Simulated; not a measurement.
## C$_{8}$H: one change and its effect

System: C$_{8}$H (defect cell, 9 atoms in the cell, total charge +1).
Method of run A: DFT LDA+D3(BJ), scalar-relativistic, plane waves, PAW, PAW set soft_1, no spin polarisation.

The structure derives from an entry of the Crystallography Open Database. Text and figures count atoms from 1; the logs count them from 0 in places.

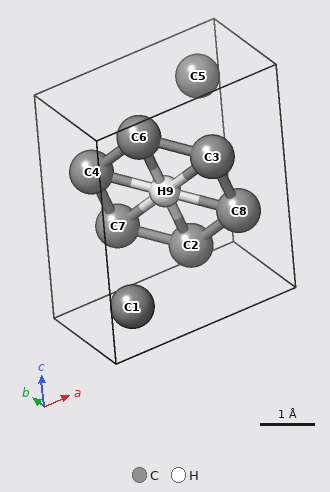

Figure 1. The structure as given in the input (ball-and-stick view of the cell of the calculation, seen slightly off an axis; atoms are numbered from 1 in the order of the input).

### The input, run A
```yaml
crystal:
  lattice:
    - [-2.4450664471, -1.4116597714, 3.0812418551]
    - [2.4450664471, -1.4116597714, 3.0812418551]
    - [0.0, 2.8233195428, 3.0812418551]
  atoms:
    - { symbol: C, position: [0.1665065025, 0.1665065025, 0.1665065025] }
    - { symbol: C, position: [0.6665065025, 0.6665065025, 0.1665065025] }
    - { symbol: C, position: [0.6665065025, 0.1665065025, 0.6665065025] }
    - { symbol: C, position: [0.1665065025, 0.6665065025, 0.6665065025] }
    - { symbol: C, position: [0.8334934975, 0.8334934975, 0.8334934975] }
    - { symbol: C, position: [0.3334934975, 0.3334934975, 0.8334934975] }
    - { symbol: C, position: [0.3334934975, 0.8334934975, 0.3334934975] }
    - { symbol: C, position: [0.8334934975, 0.3334934975, 0.3334934975] }
    - { symbol: H, position: [1.5001601642, 0.5001601642, 0.5001601642] }
total_charge: 1
basis:
  ecutwfc: 420
kpoints:
  mp_grid: { grid: [6, 6, 6] }
hamiltonian:
  xc: lda
  pseudopotentials: { kind: paw, paw: { folder: soft_1 } }
  dispersion: d3bj
scf:
  occupations: { method: gaussian, width: 0.05 }
output:
  forces: true
  stress: true
  eigenvalues: true
  write_density: true
  write_potential: true
  elf: true
  volumetric_format: npy
```

Launched with:
```bash
dft run input.yaml --threads 4 --pin off --max-ram 8192MiB --backend cpu --events-out ev --progress --plain --runs-dir out
```

Hardware: 4 threads of Arm Neoverse N1, 98 GiB of memory available, shared host.

### Output, shortened to warnings, some set-up lines, iterations and results (run A)
```
Warning: [file] the record states the generating functional pbe (its physics header spells it `PBE`), which answers neither for hamiltonian.xc's functional nor for the lda family's — results may be inconsistent (PPs are generated against a specific XC)
Warning: [file] the record states the generating functional pbe (its physics header spells it `PBE`), which answers neither for hamiltonian.xc's functional nor for the lda family's — results may be inconsistent (PPs are generated against a specific XC)
Warning: the engine holds no damping parameters fitted to this dispersion correction and functional, so the run takes those fitted to pbe (hamiltonian.dispersion, under Limitations)
Basis set: ecut = 420 eV, 1241 PW (Γ)
Symmetry: 6 space group operations
k-points: 32 of 216 (time reversal used)
Initial density: superposition of atomic densities (chi_scale 0.1, normalization cell, long waves kept (reshape's long-wave potential 0.03 eV rms))
[...]
SCF iter   1: F=—  HF=-1970.683573 eV  |F-HF|=—  |Δ(HF+E_count)|=         —  Δρ=1.49e-1  dr2=1.27e1  ethr=3.10e-3  ⟨swp⟩=6.1  Hψ=3805  notcnv=0  defer=3
SCF iter   2: F=—  HF=-1965.184031 eV  |F-HF|=—  |Δ(HF+E_count)|=    5.50e0  Δρ=5.39e-2  dr2=1.43e0  ethr=3.10e-3  ⟨swp⟩=3.0  Hψ=1858  notcnv=0  defer=137
SCF iter   3: F=—  HF=-1964.559782 eV  |F-HF|=—  |Δ(HF+E_count)|=   6.24e-1  Δρ=6.49e-3  dr2=8.73e-3  ethr=3.10e-3  ⟨swp⟩=2.1  Hψ=1663  notcnv=0  defer=135
SCF iter   4: F=—  HF=-1964.558989 eV  |F-HF|=—  |Δ(HF+E_count)|=   7.93e-4  Δρ=7.17e-4  dr2=4.56e-4  ethr=2.73e-5  ⟨swp⟩=2.2  Hψ=1345  notcnv=0  defer=135
SCF iter   5: F=—  HF=-1964.558833 eV  |F-HF|=—  |Δ(HF+E_count)|=   1.56e-4  Δρ=1.31e-4  dr2=1.22e-5  ethr=1.43e-6  ⟨swp⟩=2.2  Hψ=1117  notcnv=0  defer=135
SCF iter   6: F=—  HF=-1964.558824 eV  |F-HF|=—  |Δ(HF+E_count)|=   9.04e-6  Δρ=2.83e-5  dr2=2.09e-7  ethr=3.82e-8  ⟨swp⟩=2.0  Hψ=1246  notcnv=0  defer=135
SCF iter   7: F=-1964.558824 eV  HF=-1964.558824 eV  |F-HF|=5.26e-9  |Δ(HF+E_count)|=   2.77e-8  Δρ=3.06e-6  dr2=6.95e-9  ethr=3.13e-10  ⟨swp⟩=16.9  Hψ=6846  notcnv=0
SCF 1 converged in 7 iterations: F = -1964.558824 eV  dr2 = 6.95e-9
SCF converged after 7 iterations
Free energy (F): -1964.558824 eV
Harris-Foulkes:  -1964.558824 eV  (|F-HF|=5.26e-9)
Internal energy: -1964.558824 eV  (E = F + TS)
E sigma→0 (E₀):  -1964.558824 eV
Fermi energy:    8.055769 eV
--- Per-component energies (eV) ---
  E_band       = -49.066525
  E_kinetic    = 714.040315
  E_local      = -1036.002581  (includes V_loc(G=0)·N_el)
  E_nonlocal   = 194.736537
  E_hartree    = 304.851866
  E_xc         = -373.374941
  E_vxc        = -461.854740  (∫ρ·V_xc dr)
  E_paw        = -741.202472  (= ΣΔE_a)
  E_vpaw       = -69.688952  (= ΣTr[D̂ρ^β])
  E_aug_tail   = -0.000545  (compensation charges beyond the density's cutoff)
  E_ewald      = -1026.826080
  E_disp       = -1.283582  (pairwise vdW)
  E_core_change = 0.502660  (= ΣΔE_core)
  E_smearing   = -0.000000  (= −TS)
  E_closure    = 0.000000  (closes the sum)
  E_deformation_potential = 15.823565  (in the stress; not in F)
  Σ components = -1964.558824   (vs F -1964.558824, Δ=0.00e0)
--- Forces (eV/Å), atoms counted from 1 ---
  atom   1  C      0.00000000    -0.00000000    -0.02741273
  atom   2  C      0.00000000    -1.75376363    -0.00953413
  atom   3  C     -1.51880385     0.87688181    -0.00953413
  atom   4  C      1.51880385     0.87688181    -0.00953413
  atom   5  C      0.00000000     0.00000000     0.03327119
  atom   6  C      0.00000000     1.75389965     0.00357407
  atom   7  C      1.51892166    -0.87694983     0.00357407
  atom   8  C     -1.51892166    -0.87694983     0.00357407
  atom   9  H      0.00000000    -0.00000000     0.01201824
  max |Σ_I F_I| component: 3.46e-6 eV/Å
--- Stress (GPa, compression-positive) ---
       23.062183       0.000000       0.000000
        0.000000      23.062183       0.000000
        0.000000       0.000000       6.122866
  P = ⅓ Tr σ = 17.4157 GPa (174.157 kbar)
```

Run B used a changed input.

### The two runs side by side

| quantity | run A | run B |
| --- | --- | --- |
| outcome | converged | converged |
| free energy per atom (eV) | −218.2843 | −218.2339 |
| gap on the mesh (eV) | 0.99 | 0.93 |
| largest force (eV/Å) | 1.754 | 5.899 |
| SCF iterations | 7 | 7 |
| irreducible k-points | 32 | 112 |
| plane waves at Γ | 1241 | 1241 |
| wall time (shared host) | 3.9 s | 12 s |

Which change of the input explains these differences?

The change (lines with − go, lines with + come):
```diff
-    - { symbol: H, position: [1.5001601642, 0.5001601642, 0.5001601642] }
+    - { symbol: H, position: [1.4168268309, 0.5834934975, 0.5001601642] }
```

With the same functional and potentials, run B lies 50.4 meV per atom higher. The gap on the mesh goes from 0.99 to 0.93 eV. The largest force goes from 1.754 to 5.899 eV/Å. The number of SCF iterations is the same. The irreducible k-points go from 32 to 112. On the same kind of shared host run B took about 3.2 times as long.

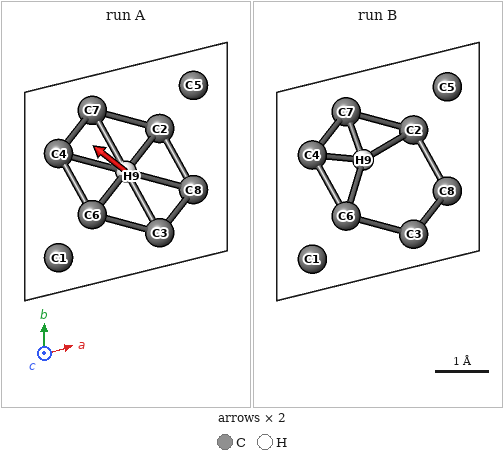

Figure 2. The two input geometries at one scale (ball-and-stick view of the cell of the calculation, along the c axis). The red arrows on the first give the shifts of the atoms relative to the cell, magnified 2 times. H9 moves most: 0.41 Å. C stays in place. The cell stays as it was. Among the contacts that change: C3–H9 1.412 → 1.776 Å, C4–H9 1.412 → 1.078 Å, C2–H9 1.412 → 1.469 Å.

### Output, shortened to warnings, some set-up lines, iterations and results (run B)
```
Warning: [file] the record states the generating functional pbe (its physics header spells it `PBE`), which answers neither for hamiltonian.xc's functional nor for the lda family's — results may be inconsistent (PPs are generated against a specific XC)
Warning: [file] the record states the generating functional pbe (its physics header spells it `PBE`), which answers neither for hamiltonian.xc's functional nor for the lda family's — results may be inconsistent (PPs are generated against a specific XC)
Warning: the engine holds no damping parameters fitted to this dispersion correction and functional, so the run takes those fitted to pbe (hamiltonian.dispersion, under Limitations)
Basis set: ecut = 420 eV, 1241 PW (Γ)
Symmetry: 1 space group operations
k-points: 112 of 216 (time reversal used)
Initial density: superposition of atomic densities (chi_scale 0.1, normalization cell, long waves kept (reshape's long-wave potential 0.03 eV rms))
[...]
SCF iter   1: F=—  HF=-1970.377395 eV  |F-HF|=—  |Δ(HF+E_count)|=         —  Δρ=1.50e-1  dr2=1.30e1  ethr=3.10e-3  ⟨swp⟩=6.0  Hψ=13394  notcnv=0  defer=11
SCF iter   2: F=—  HF=-1964.739368 eV  |F-HF|=—  |Δ(HF+E_count)|=    5.64e0  Δρ=5.44e-2  dr2=1.44e0  ethr=3.10e-3  ⟨swp⟩=3.0  Hψ=6526  notcnv=0  defer=483
SCF iter   3: F=—  HF=-1964.106562 eV  |F-HF|=—  |Δ(HF+E_count)|=   6.33e-1  Δρ=6.75e-3  dr2=9.30e-3  ethr=3.10e-3  ⟨swp⟩=2.2  Hψ=5931  notcnv=0  defer=445
SCF iter   4: F=—  HF=-1964.105573 eV  |F-HF|=—  |Δ(HF+E_count)|=   9.89e-4  Δρ=6.61e-4  dr2=3.43e-4  ethr=2.90e-5  ⟨swp⟩=2.1  Hψ=4556  notcnv=0  defer=445
SCF iter   5: F=—  HF=-1964.105444 eV  |F-HF|=—  |Δ(HF+E_count)|=   1.30e-4  Δρ=1.17e-4  dr2=8.43e-6  ethr=1.07e-6  ⟨swp⟩=2.0  Hψ=3951  notcnv=0  defer=445
SCF iter   6: F=—  HF=-1964.105441 eV  |F-HF|=—  |Δ(HF+E_count)|=   2.82e-6  Δρ=2.56e-5  dr2=2.44e-7  ethr=2.64e-8  ⟨swp⟩=2.0  Hψ=4402  notcnv=0  defer=445
SCF iter   7: F=-1964.105441 eV  HF=-1964.105441 eV  |F-HF|=1.10e-8  |Δ(HF+E_count)|=   6.27e-8  Δρ=4.22e-6  dr2=1.40e-8  ethr=3.13e-10  ⟨swp⟩=17.3  Hψ=24281  notcnv=0
SCF 1 converged in 7 iterations: F = -1964.105441 eV  dr2 = 1.40e-8
SCF converged after 7 iterations
Free energy (F): -1964.105441 eV
Harris-Foulkes:  -1964.105441 eV  (|F-HF|=1.10e-8)
Internal energy: -1964.105441 eV  (E = F + TS)
E sigma→0 (E₀):  -1964.105441 eV
Fermi energy:    7.988174 eV
--- Per-component energies (eV) ---
  E_band       = -53.081005
  E_kinetic    = 717.642686
  E_local      = -1049.882863  (includes V_loc(G=0)·N_el)
  E_nonlocal   = 195.331384
  E_hartree    = 308.356087
  E_xc         = -373.981363
  E_vxc        = -462.644120  (∫ρ·V_xc dr)
  E_paw        = -741.659203  (= ΣΔE_a)
  E_vpaw       = -70.239494  (= ΣTr[D̂ρ^β])
  E_aug_tail   = -0.000885  (compensation charges beyond the density's cutoff)
  E_ewald      = -1019.056614
  E_disp       = -1.357328  (pairwise vdW)
  E_core_change = 0.502660  (= ΣΔE_core)
  E_smearing   = -0.000000  (= −TS)
  E_closure    = 0.000000  (closes the sum)
  E_deformation_potential = 15.823565  (in the stress; not in F)
  Σ components = -1964.105441   (vs F -1964.105441, Δ=0.00e0)
--- Forces (eV/Å), atoms counted from 1 ---
  atom   1  C      0.79414871     0.15389951    -0.02444308
  atom   2  C     -1.29631634    -1.81287653    -0.00848112
  atom   3  C     -0.84335014     0.19357570     0.00218547
  atom   4  C      3.62178799     4.65546853    -0.02912771
  atom   5  C      0.79404861    -0.15387699     0.03016057
  atom   6  C     -1.29623053     1.81302052     0.00216277
  atom   7  C      3.62197320    -4.65556738     0.00792091
  atom   8  C     -0.84345562    -0.19371205    -0.00365009
  atom   9  H     -4.55262002     0.00006885     0.02326862
  max |Σ_I F_I| component: 1.41e-5 eV/Å
--- Stress (GPa, compression-positive) ---
       30.086747      -0.000083      -0.016899
       -0.000083      32.622660      -0.001164
       -0.016899      -0.001164       6.050163
  P = ⅓ Tr σ = 22.9199 GPa (229.199 kbar)
```

For both runs: Warnings: the PAW datasets were made with another functional; the dispersion correction has no parameters fitted for this combination and takes those fitted for PBE.
